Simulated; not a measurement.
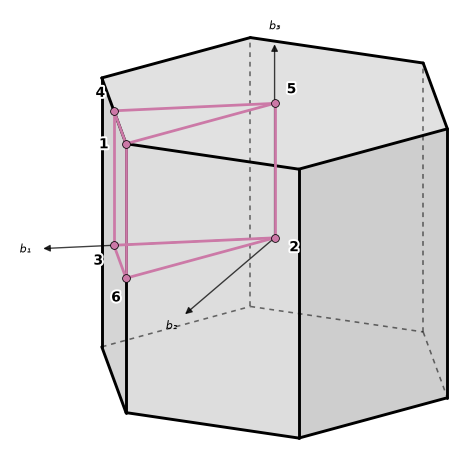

For ThTe, the input geometry of an electronic-structure calculation (not necessarily at equilibrium); the starting structure was generated, so it need not be a known form of this composition: the first Brillouin zone of a primitive hexagonal lattice (hP; extended symbol hP2) is drawn with its special points numbered. The drawing is computed from the coordinates (standard cell, symmetry found to 0.002 Å).

a = 4.496 Å, b = 4.496 Å, c = 4.388 Å, α = 90.00°, β = 90.00°, γ = 120.00°.

Labels and path follow the convention of Hinuma et al. (2017), as computed by seekpath; the arrows show the directions of the reciprocal primitive vectors b₁, b₂, b₃, in which coordinates are given.

Which special point is each number?

Answer.
```csv
no.,label,coordinates
1,H,"(1/3, 1/3, 1/2)"
2,Γ,"(0, 0, 0)"
3,M,"(1/2, 0, 0)"
4,L,"(1/2, 0, 1/2)"
5,A,"(0, 0, 1/2)"
6,K,"(1/3, 1/3, 0)"
```

The LDA single point behind this (2 atoms in its input) took 2 s of wall time on 4 threads of Arm Neoverse N1, with a peak memory of 0.45 GiB. The host was shared, so the time is rough. The program was a development build.
